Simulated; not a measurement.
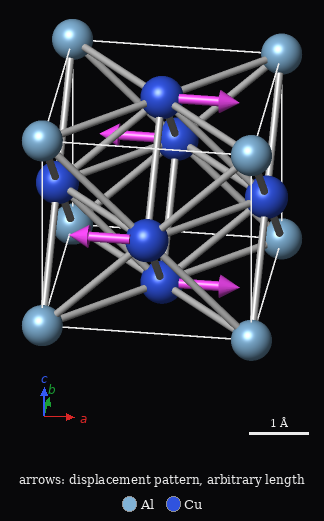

The lowest optical mode of crystalline AlCu₃, space group Pm-3m (No. 221), at the zone centre. The pink arrows are the displacements of the atoms (eigenvector over the root of the mass), of arbitrary overall length and sign. A ball-and-stick model of the cell of the calculation, seen from a free direction.

Method: DFT PBEsol, scalar-relativistic, plane waves, PAW. (plane-wave cutoff 420 eV; k-point mesh 12 × 12 × 12; occupations fermi dirac; smearing width 0.15 eV; no spin polarisation)

The frequencies depend somewhat on the k-mesh and the smearing.

### Is the structure stable against all modes at this point?

Yes: this softest mode has a real frequency, and so have all others here. That speaks for this wave vector alone: the rest of the zone isn't judged here. This is the T₂u mode (triply degenerate; one member of the set is drawn) at 165 cm⁻¹, the lowest optical level, silent by symmetry (neither infrared- nor Raman-active). The Al atoms stay at rest; atoms of one kind move against one another, with no net shift of their sublattice.

A run of the PBEsol phonon calculation behind this took 5.6 min of wall time on one thread of Arm Neoverse V1, with a peak memory of 2 GiB. Launch command: `dft run input.yaml --threads 1 --pin off --max-ram 3072MiB --backend cpu --events-out ev --progress --plain --runs-dir out`. The host was shared, and the program was a development build.
